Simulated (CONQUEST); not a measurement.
**Run report: HgTe, density-of-states run**

- system: HgTe (4 atoms in the cell)
- method: Kohn-Sham DFT of a periodic cell, PBEsol, PseudoDojo NC PBEsol, no spin polarisation (CONQUEST 1.3)

The structure derives from an entry of the Crystallography Open Database.

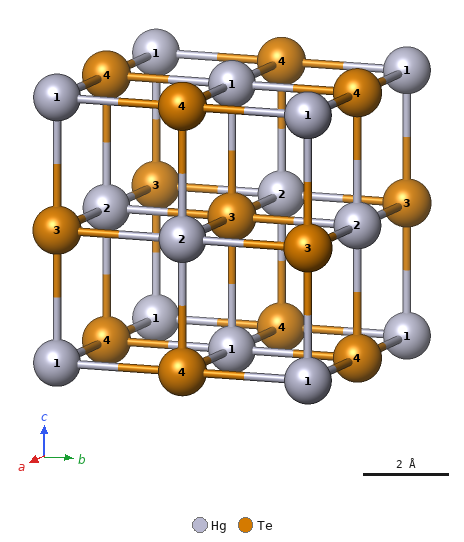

*The structure as given in the input (ball-and-stick view of the cell 2 times as large as that of the calculation, set on its symmetry axes, seen slightly off an axis; atoms are numbered from 1 in the order of the input).*

### Input file
```
IO.Title HgTe
IO.Coordinates coords.dat
IO.FractionalAtomicCoords F
IO.Iprint 2
IO.Iprint_init 1
General.NumberOfSpecies 2
General.PseudopotentialType hamann
AtomMove.TypeOfRun static
AtomMove.FullStress T
Grid.GridCutoff 120
DM.SolutionMethod diagon
Diag.MPMesh T
Diag.GammaCentred T
Diag.MPMeshX 5
Diag.MPMeshY 5
Diag.MPMeshZ 4
Diag.kT 0.01469973
minE.SCTolerance 1e-6
Diag.SmearingType 1
Diag.MPOrder 1
SC.MaxIters 100
IO.AtomChargeOutput T
IO.writeDOS T
IO.write_proj_DOS T
IO.DumpChargeDensity T
IO.DumpTotPot T
%block ChemicalSpeciesLabel
1 200.590 Hg
2 127.600 Te
%endblock
```

Run on 1 thread of Intel Xeon (Granite Rapids), 16 GiB of memory available, shared host.

Command:
```bash
Conquest, then PostProcessCQ with the Process lines added to Conquest_input
```

### Log
```
Simulation cell dimensions:     8.4985 a0 x     8.4985 a0 x    12.0187 a0

      Atomic coordinates (a0)
         Atom         X         Y         Z  Species
            1    0.0000    0.0000    0.0000        1
            2    4.2492    4.2492    6.0093        1
            3    0.0000    0.0000    6.0093        2
            4    4.2492    4.2492    0.0000        2

         Monkhorst-Pack mesh:   5 x   5 x   4 gamma-centred
        This calculation includes non-local pseudopotentials,
         with a maximum core radius of      6.86982683

    Job title: HgTe
    Job to be run: static calculation

    Ground state search:
      Support functions represented with PAO basis
      1:1 PAO to SF mapping
      Non-spin-polarised electrons
      Solving for the K matrix using diagonalisation
      Using order  1 Methfessel-Paxton smearing

    Integration grid size:     48 x   48 x   60

    Integration grid spacing:  0.177 a0 x 0.177 a0 x 0.200 a0

    Number of species:  2
    --------------------------------------------------------
    |   #  mass (au)  Charge (e)  SF Rad (a0)  NSF  Label  |
    --------------------------------------------------------
    |   1    200.590      20.000        6.811   13  Hg     |
    |   2    127.600      16.000        7.211   14  Te     |
    --------------------------------------------------------
          SCF tolerance:                 0.00000100
          SCF iterations:               100

    LibXC version:  6. 2. 2
    Using the GGA functional Perdew, Burke & Ernzerhof SOL
    Using the GGA functional Perdew, Burke & Ernzerhof SOL

           radial cut-off to be used is taken to be max PAO cut-off radius for this species:    6.540870

           greatest ang. mom. for making density from PAOs:  2

           radial cut-off to be used is taken to be max PAO cut-off radius for this species:    6.869827

           greatest ang. mom. for making density from PAOs:  2
    Minimum blocs/proc is     2160. Maximum blocs/proc is     2160
    set_atom_dens: In set_atomic_density, electrons :      72.000000000000
 matrix_size & matrix_size_padH =           54          54

    Screened ion int: energy:    -420.766880504342 Ha

    new_SC_potl: Starting.  Tolerance:  0.10000E-05

    PulayMixSC: Starting Pulay mixing, A_up =  0.500 A_dn =  0.500
    PulayMixSC: Spin non-polarised calculation.
          Harris-Foulkes Energy            :      -542.420423164726344 Ha
          GroundState Energy (kT --> 0)    :      -542.421358087750832 Ha
          Free Energy (E-TS)               :      -542.421825549263076 Ha
          DFT Total Energy                 :      -542.380237582341579 Ha
          Total number of electrons        :        72.000000000000128
    PulayMixSC: Pulay iteration     1 residual:              0.92475E-03
          Harris-Foulkes Energy            :      -542.400646590717088 Ha
          GroundState Energy (kT --> 0)    :      -542.401772726955755 Ha
          Free Energy (E-TS)               :      -542.402335795075032 Ha
          DFT Total Energy                 :      -542.398940045932818 Ha
          Total number of electrons        :        72.000034107059918
    PulayMixSC: Pulay iteration     2 residual:              0.25397E-03
          Harris-Foulkes Energy            :      -542.399560535407772 Ha
          GroundState Energy (kT --> 0)    :      -542.400711575395349 Ha
          Free Energy (E-TS)               :      -542.401287095389080 Ha
          DFT Total Energy                 :      -542.399379979780292 Ha
          Total number of electrons        :        72.000051891363483
    PulayMixSC: Pulay iteration     3 residual:              0.10621E-03
          Harris-Foulkes Energy            :      -542.399407150008301 Ha
          GroundState Energy (kT --> 0)    :      -542.400562962533854 Ha
          Free Energy (E-TS)               :      -542.401140868796574 Ha
          DFT Total Energy                 :      -542.399405474885953 Ha
          Total number of electrons        :        72.000067095082684
    PulayMixSC: Pulay iteration     4 residual:              0.21816E-04
          Harris-Foulkes Energy            :      -542.399406511901930 Ha
          GroundState Energy (kT --> 0)    :      -542.400561941447336 Ha
          Free Energy (E-TS)               :      -542.401139656220039 Ha
          DFT Total Energy                 :      -542.399406455478584 Ha
          Total number of electrons        :        72.000069264284718
    PulayMixSC: Pulay iteration     5 residual:              0.14717E-05
          Harris-Foulkes Energy            :      -542.399406676211242 Ha
          GroundState Energy (kT --> 0)    :      -542.400562101092078 Ha
          Free Energy (E-TS)               :      -542.401139813532382 Ha
          DFT Total Energy                 :      -542.399406672224359 Ha
          Total number of electrons        :        72.000070135382700
    PulayMixSC: Pulay iteration     6 residual:              0.37688E-06
    PulayMixSC: Reached SCF tolerance of  0.37688E-06 after      6 iterations
      | Number of electrons      =        72.000070
      |* band energy as 2Tr[K.H] =       -90.828296823988254 Ha
      |  screened ion-ion energy =      -420.766880504341543 Ha
      |  Ha correction           =         2.410516799378106 Ha
      |  XC correction           =       -33.214758881023521 Ha
      | GS Energy with kT -> 0   =      -542.400562101092078 Ha
      | Free Energy as E-TS      =      -542.401139813532382 Ha
      |* Harris-Foulkes energy   =      -542.399406676211242 Ha
      |* DFT total energy        =      -542.399406672224359 Ha
      |  estimated accuracy      =        -0.000000003986884 Ha
    get_E_and_F: Change in energy during last step of electronic optimisation: -0.16431E-06

    BIBLIOGRAPHY: Please consider citing the following references in the conquest.bib file

    CONQUEST:         Bowler2002pt, Miyazaki2004, Nakata2020
    Basis:            Bowler2019
    DM:               Bowler:2006xr
    Pseudopotentials: Hamann2013, Bowler2019
    XC references from LibXC:
```

### File coords.dat
```
    8.4984746798     0.0000000000     0.0000000000
    0.0000000000     8.4984746798     0.0000000000
    0.0000000000     0.0000000000    12.0186581526
4
  0.0000000000   0.0000000000   0.0000000000 1 T T T
  4.2492373399   4.2492373399   6.0093290763 1 T T T
  0.0000000000   0.0000000000   6.0093290763 2 T T T
  4.2492373399   4.2492373399   0.0000000000 2 T T T
```

### File PostProcessCQ.log
```
CONQUEST charge density conversion and STM image simulation

D. R. Bowler (UCL) and A. Nakata (NIMS)

  Creating projected density of states (pDOS); also generating DOS

  Calculating density of states (DOS)
    Reading k-points from eigenvalues file, not setting from input file
    Fermi level:     -0.16525 Ha   (=    -4.497 eV)
  Reading bands between   -0.100E+13Ha and    0.100E+13Ha
  Bands     1 to    54 were written out by CONQUEST
  DOS lower limit set by user:     -0.96520 Ha
  DOS upper limit set by user:      0.33480 Ha
  Sigma set by user:     0.005000 Ha
  Dividing DOS into   501 bins of width     0.002680 Ha
 iDOS_low is    17.999999999999758
  DOS between      -0.985 Ha and Ef integrates to       36.000 electrons
  DOS between      -0.985 Ha and       0.355 Ha integrates to       62.667 electrons

  Calculating projected density of states (DOS)
    Resolving in l
    Producing pDOS for all atoms in cell
  Opening block file: hilbert_make_blk.dat
  Original run on        1 processors
  Results of integrating pDOS between      -0.985 and       0.355 Ha (electrons per atom).
       Atom       Total        l=0        l=1        l=2
          1      11.823      1.339      0.554      9.929
          2      11.823      1.339      0.554      9.929
          3       6.177      1.944      4.089      0.145
          4       6.177      1.944      4.089      0.145
  Integrated pDOS:      36.000 electrons
```

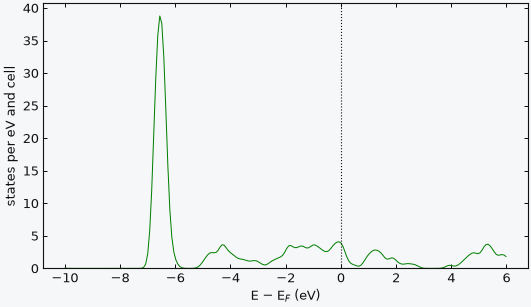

*Density of states from the levels on the mesh of the run, whose fine structure reflects that mesh, with energies from the Fermi level of the run.*

At the top of the window the curve may fall because the computed bands end.

### Key numbers

```tsv
quantity	value
outcome	converged
space group (tolerance 0.01 Å)	Fm-3m (225)
electrons treated	72
free energy	−14759.4869 eV
Fermi energy of the self-consistent step	−4.497 eV
gap on the k-point mesh	none (metallic)
wall time	14 s
peak memory	0.42 GiB
```

### Notes

The settings depart from the standard set-up of this series, which can bear on the numbers. Points of doubt noted for this run: small atomic basis. Spin–orbit coupling is left out, which matters for Hg.
